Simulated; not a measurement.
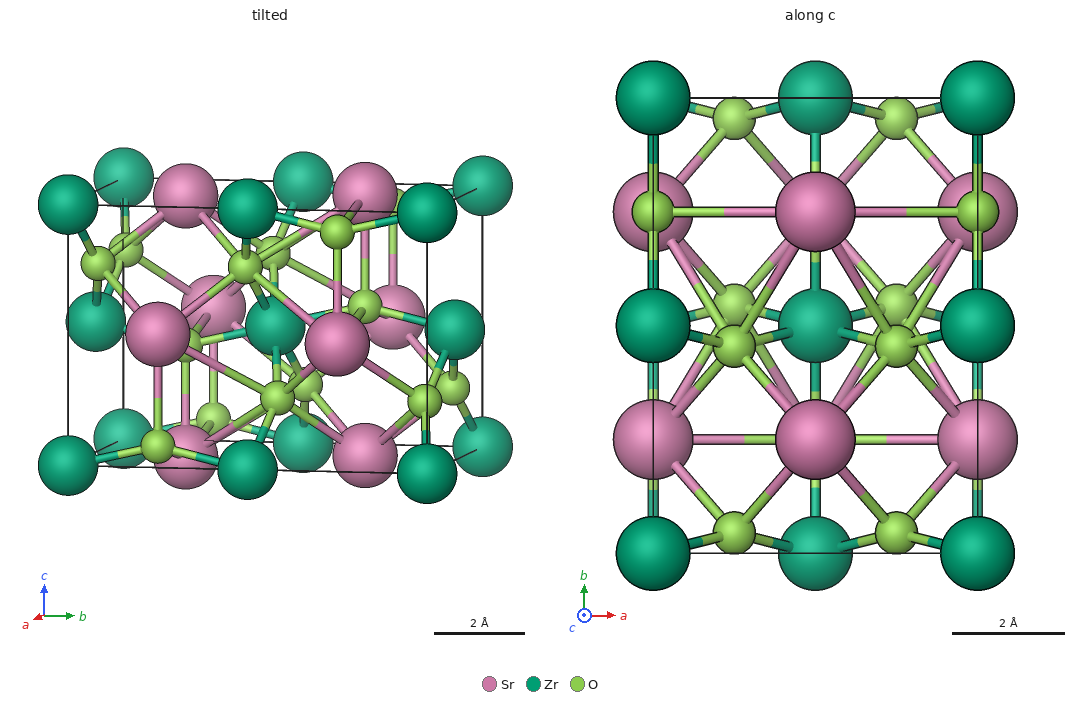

Drawn in the ball-and-stick manner and seen slightly off an axis and along the c axis. The conventional unit cell is outlined; an atom on or near a face, edge or corner is repeated at each equivalent position.

Edges and angles: a = 5.83 Å, b = 8.18 Å, c = 5.85 Å, α = 90.00°, β = 90.00°, γ = 90.00°.

Question: Which compound is drawn?

Answer: SrZrO₃. The cell holds 4 Sr, 4 Zr, 12 O, counting shared atoms by their share.

Question: Give the crystal system and centring.

Answer: Body-centred orthorhombic.

Question: Space group?

Answer: Imma (No. 74), with Sr on 4e, Zr on 4a, O on 4e and O on 8g.

Provenance: a structure listed in the Materials Project. Earlier steps of the study may have refined or changed the cell and positions. An electronic-structure calculation with the program was run on it.

Timing: the PBE single point behind this (10 atoms in its input) took 12 s of wall time on 2 threads of Intel Xeon Platinum 8375C (Ice Lake), with a peak memory of 0.62 GiB. The host was shared with other jobs. The program was a development build.
